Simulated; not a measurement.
## A series of single points on HgPt

System: HgPt (P4/mmm, 2 atoms in the cell).
Method: DFT r2SCAN, scalar-relativistic, plane waves, PAW, no spin polarisation.

The 5 runs differ only in the geometry, by a strain of the cell at fixed fractional positions. Against run 3, the strain is εzz = η. The structure derives from an entry of the Crystallography Open Database.

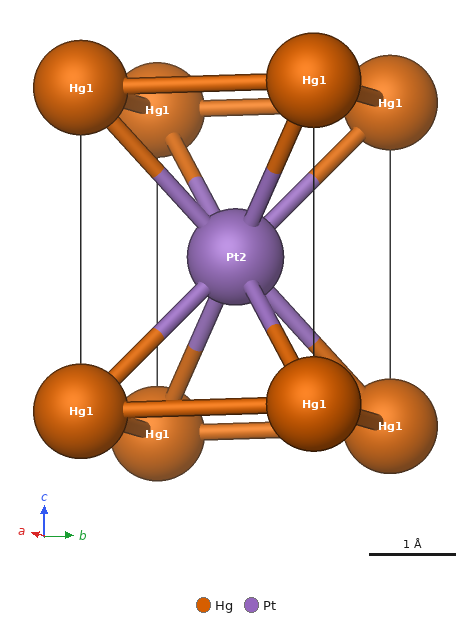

Figure 1. The structure of run 3 (ball-and-stick view of the cell of the calculation, seen at an oblique angle; atoms are numbered from 1 in the order of the input). An atom can appear more than once, as a periodic image.

### Input of run 3
```yaml
crystal:
  lattice:
    - [2.88187, 0.0, 0.0]
    - [0.0, 2.88187, 0.0]
    - [0.0, 0.0, 3.825]
  atoms:
    - { symbol: Hg, position: [0.0, 0.0, 0.0] }
    - { symbol: Pt, position: [0.5, 0.5, 0.5] }
basis:
  ecutwfc: 500
kpoints:
  mp_grid: { grid: [16, 16, 12] }
hamiltonian:
  xc: r2scan
scf:
  occupations: { method: gaussian, width: 0.15 }
output:
  forces: true
  stress: true
  eigenvalues: true
```

Command:
```bash
dft run input.yaml --threads 1 --pin off --max-ram 2560MiB --backend cpu --events-out ev --progress --plain --runs-dir out
```

Run 4 differs from it as follows:
```diff
-    - [0.0, 0.0, 3.825]
+    - [0.0, 0.0, 3.882375]
```

### Results, with one run withheld

```csv
run,strain parameter η (%),"free energy per atom, from the lowest run given (meV)",pressure (GPa)
1,−3.0000,128.80,31.35
2,−1.5000,85.27,26.52
3,0.0000,49.73,22.12
4,1.5000,?,?
5,3.0000,0.00,14.50
```

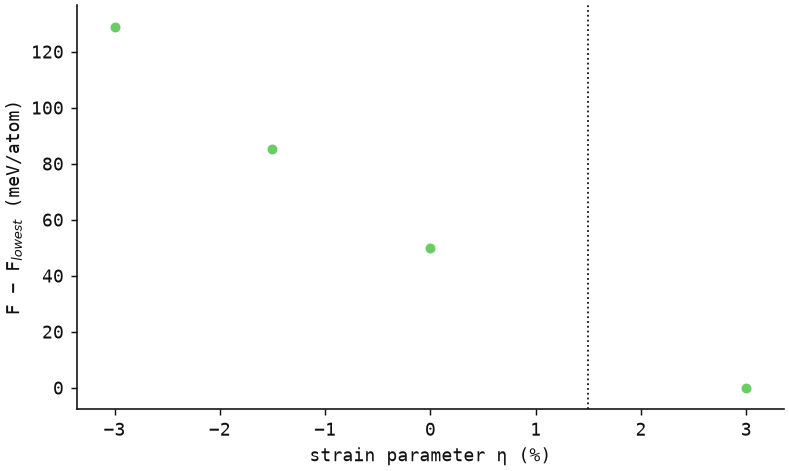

Figure 2. Free energy per atom of the runs given; the dotted line marks run 4.

Fit the runs given and predict run 4.

A quadratic polynomial in the coordinate, fitted to the 4 runs given, misses them by at most 0.19 meV per atom. With x = η + 0.3750, it reads F = 57.862 − 22.683 x + 1.6432 x² (meV per atom). At run 4 it gives 21.11 meV per atom, and the run itself gives 21.51. The fit has no minimum inside this range.

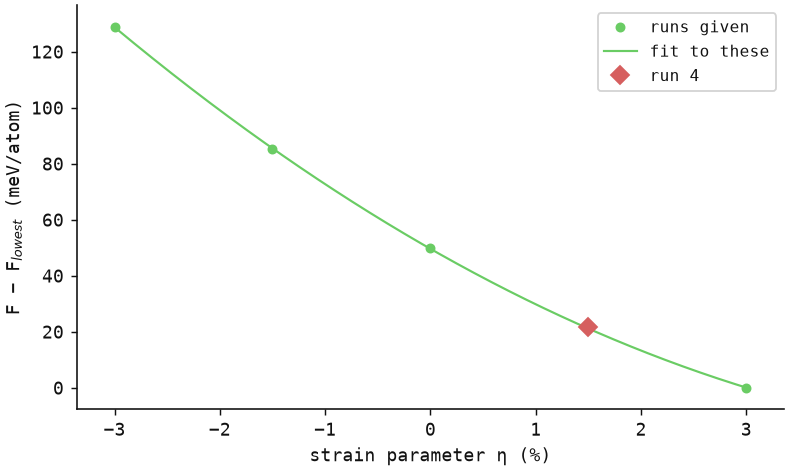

Figure 3. The fit and the withheld run.

### Output, shortened to warnings, some set-up lines, iterations and results (run 4)
```
Basis set: ecut = 500 eV, 823 PW (Γ), exchange–correlation on 96×96×120 points (64 copies of the dense FFT grid, shifted against one another)
Symmetry: 16 space group operations
k-points: 315 of 3072
Initial density: superposition of atomic densities (neutral atoms: chi_scale 0, normalization atom), corrected by the library's trained network
[...]
SCF iter   1: F=—  HF=-26364.480018 eV  |F-HF|=—  |Δ(HF+E_count)|=         —  Δρ=1.36e-2  dr2=4.83e-2  dr2_τ=2.55e-2  ethr=1.77e-3  ⟨swp⟩=5.0  Hψ=27923  notcnv=0
SCF iter   2: F=—  HF=-26364.480471 eV  |F-HF|=—  |Δ(HF+E_count)|=   4.53e-4  Δρ=6.77e-3  dr2=1.04e-2  dr2_τ=1.39e-3  ethr=1.27e-4  ⟨swp⟩=1.9  Hψ=11535  notcnv=0
SCF iter   3: F=—  HF=-26364.479609 eV  |F-HF|=—  |Δ(HF+E_count)|=   8.62e-4  Δρ=1.63e-3  dr2=5.36e-4  dr2_τ=7.70e-5  ethr=2.74e-5  ⟨swp⟩=2.0  Hψ=10465  notcnv=0
SCF iter   4: F=—  HF=-26364.479804 eV  |F-HF|=—  |Δ(HF+E_count)|=   1.95e-4  Δρ=4.01e-4  dr2=3.50e-5  dr2_τ=6.05e-6  ethr=1.41e-6  ⟨swp⟩=2.3  Hψ=9481  notcnv=0
SCF iter   5: F=—  HF=-26364.479862 eV  |F-HF|=—  |Δ(HF+E_count)|=   5.78e-5  Δρ=1.32e-4  dr2=4.86e-6  dr2_τ=2.19e-7  ethr=9.21e-8  ⟨swp⟩=2.0  Hψ=10369  notcnv=0
SCF iter   6: F=—  HF=-26364.479869 eV  |F-HF|=—  |Δ(HF+E_count)|=   7.30e-6  Δρ=3.45e-5  dr2=3.34e-7  dr2_τ=2.20e-8  ethr=1.28e-8  ⟨swp⟩=2.0  Hψ=10674  notcnv=0
SCF iter   7: F=-26364.479870 eV  HF=-26364.479870 eV  |F-HF|=1.55e-8  |Δ(HF+E_count)|=   3.67e-7  Δρ=1.12e-5  dr2=4.11e-8  dr2_τ=2.51e-9  ethr=2.63e-10  ⟨swp⟩=5.4  Hψ=29083  …
SCF 1 converged in 7 iterations: F = -26364.479870 eV  dr2 = 4.11e-8
SCF converged after 7 iterations
Free energy (F): -26364.479870 eV
Harris-Foulkes:  -26364.479870 eV  (|F-HF|=1.55e-8)
Internal energy: -26364.473510 eV  (E = F + TS)
E sigma→0 (E₀):  -26364.476690 eV
Entropy (-TS):   -0.006360 eV (-3.180 meV/atom)
Fermi energy:    22.547083 eV
--- Per-component energies (eV) ---
  E_band       = -420.724090
  E_kinetic    = 1248.045327
  E_local      = -3451.172140  (includes V_loc(G=0)·N_el)
  E_nonlocal   = 276.793293
  E_hartree    = 1425.842708
  E_xc         = -460.893261
  E_vxc        = -630.621222  (∫ρ·V_xc dr)
  E_paw        = -19451.183175  (= ΣΔE_a)
  E_vpaw       = -756.911464  (= ΣTr[D̂ρ^β])
  E_aug_tail   = 0.000534  (compensation charges beyond the density's cutoff)
  E_vtau       = 41.447713  (kinetic-family band-sum trace: ∫τ·v_τ [+ j·A + Jᵃ·Aᵃ] dr)
  E_ewald      = -5951.526375
  E_core_change = -0.380422  (= ΣΔE_core)
  E_smearing   = -0.006360  (= −TS)
  E_closure    = 0.000000  (closes the sum)
  Σ components = -26364.479870   (vs F -26364.479870, Δ=0.00e0)
--- Forces (eV/Å), atoms counted from 1 ---
  atom   1  Hg    -0.00000000     0.00000000     0.00000000
  atom   2  Pt     0.00000000    -0.00000000    -0.00000000
  max |Σ_I F_I| component: 1.07e-28 eV/Å
--- Stress (GPa, compression-positive) ---
       18.859444      -0.000000      -0.000000
       -0.000000      18.859444      -0.000000
       -0.000000      -0.000000      16.654678
  P = ⅓ Tr σ = 18.1245 GPa (181.245 kbar)
```

Notes: Spin–orbit coupling is left out, which matters for Hg and Pt.

Timing: 5 timed runs behind this (r2SCAN single point; inputs of 2 atoms) took 28 to 30 s of wall time each (median 29 s), on one thread of Arm Neoverse V1. The hosts were shared with other jobs. The program was a development build.
